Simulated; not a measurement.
System: LuAl₂Ge₂, space group P-3m1 (No. 164).

Structure:
```yaml
crystal:
  lattice:
    - [4.19864, 0.00000, 0.00000]
    - [-2.09932, 3.63613, 0.00000]
    - [0.00000, 0.00000, 6.49164]
  atoms:
    - { symbol: Lu, position: [0.00000, 0.00000, 0.00000] }
    - { symbol: Al, position: [0.33333, 0.66667, 0.64573] }
    - { symbol: Al, position: [0.66667, 0.33333, 0.35427] }
    - { symbol: Ge, position: [0.33333, 0.66667, 0.25096] }
    - { symbol: Ge, position: [0.66667, 0.33333, 0.74904] }
```

One of the inputs:
```
crystal:
  lattice:
    - [4.1986378027, 0.0, 0.0]
    - [-2.0993189014, 3.6361269984, 0.0]
    - [0.0, 0.0, 6.4916376411]
  atoms:
    - { symbol: Lu, position: [0.0, 0.0, 0.0] }
    - { symbol: Al, position: [0.3333333333, 0.6666666667, 0.64573326] }
    - { symbol: Al, position: [0.6666666667, 0.3333333333, 0.35426674] }
    - { symbol: Ge, position: [0.3333333333, 0.6666666667, 0.250959119] }
    - { symbol: Ge, position: [0.6666666667, 0.3333333333, 0.749040881] }
basis:
  ecutwfc: 500
  ecutrho_ratio: 4
kpoints:
  mp_grid: { grid: [6, 6, 4] }
hamiltonian:
  xc: r2scan
  dispersion: rvv10
scf:
  occupations: { method: gaussian, width: 0.05 }
output:
  forces: true
  stress: true
  eigenvalues: true
relax:
  f_tol: 0.01
  max_steps: 40
  cell: { stress_tol: 0.1, fix: [volume] }
```

Run as:
```bash
dft run input.yaml --threads 8 --pin off --max-ram 12288MiB --backend cpu --events-out ev --progress --plain --runs-dir out
```

Computed with an electronic-structure code: plane-wave density functional theory, PAW datasets, Gaussian smearing 0.05 eV: equation of state, the given zero-pressure cell scaled in volume with shape and atoms relaxed (as far as symmetry leaves them free). Level: r2SCAN with rVV10, no spin polarisation. The state reached is without moments.

exact exchange fraction 0; fraction rule fixed; exchange screening 0 1/Å; wave cutoff 500 eV; k mesh 6×6×4.

V(given) is 19.82 Å³/atom.

Describe the result: the energy above the given cell against V/V(given). The V/V(given) takes the values 0.96, 0.98, 1.00, 1.02, 1.04.

The energy above the given cell is 8.92 meV/atom at V/V(given) 0.96 and 7.77 meV/atom at 1.04; the lowest computed point is at V/V(given) 1.00 (0.00 meV/atom), and no other minimum shows among the points. The bulk modulus is 84 GPa. The bulk modulus pressure slope is 4.27. The gap on the k mesh is 0 eV.

| V/V(given) | energy above the given cell (meV/atom) |
| --- | --- |
| 0.96 | 8.92 |
| 0.98 | 2.15 |
| 1.00 | 0.00 |
| 1.02 | 2.01 |
| 1.04 | 7.77 |

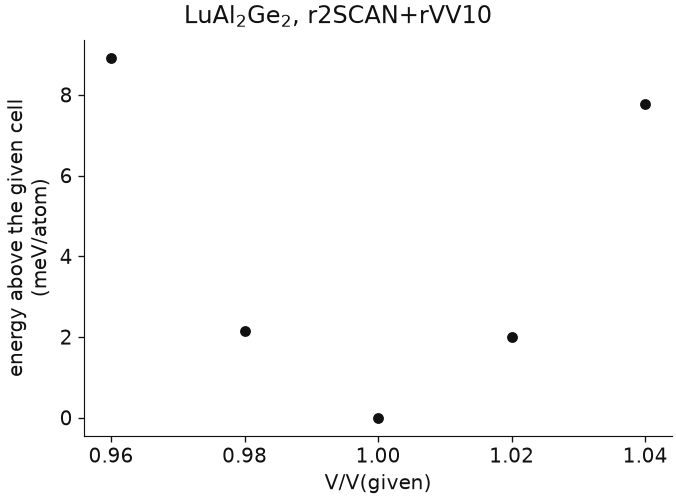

Keep in mind: no spin-orbit coupling, which matters for these elements.

Time and hardware: 5 of the runs behind this (inputs of 5 atoms) needed 5 to 9.7 s of wall time each (median 9 s), on 8 threads of Arm Neoverse V2. The hosts were shared with other jobs. The program was a development build.
